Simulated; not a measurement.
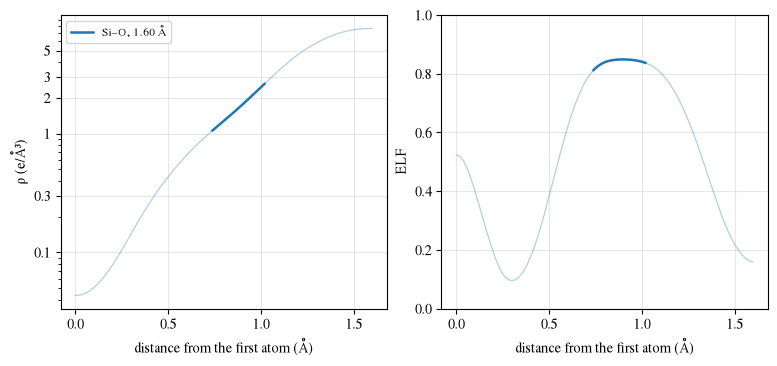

Figure. SiO$_{2}$. Valence pseudo-density and electron localisation function along straight lines between neighbouring atoms. Thin, pale parts lie inside the atomic spheres.

Space group Imma; a cell that goes back to a database of computed crystals (as listed there, or changed since), not necessarily the ambient phase.

Method: Kohn-Sham DFT of a periodic cell, r2SCAN, built-in PAW.

In a PAW calculation such maps are meaningful between the atoms, not at the nuclei.

Question: What kind of bonding do the profiles show?

Answer: Si–O (1.60 Å): the density is about 1.3 e/Å³ at the midpoint; the ELF peaks at about 0.85 between the atoms: a short, strongly polar bond.

Cost: a run of the r2SCAN band structure behind this (12 atoms in its input) needed 52 s of wall time on 4 threads of Intel Xeon at 2.7 GHz, with a peak memory of 2.1 GiB. The host was shared with other jobs. The program was a development build.
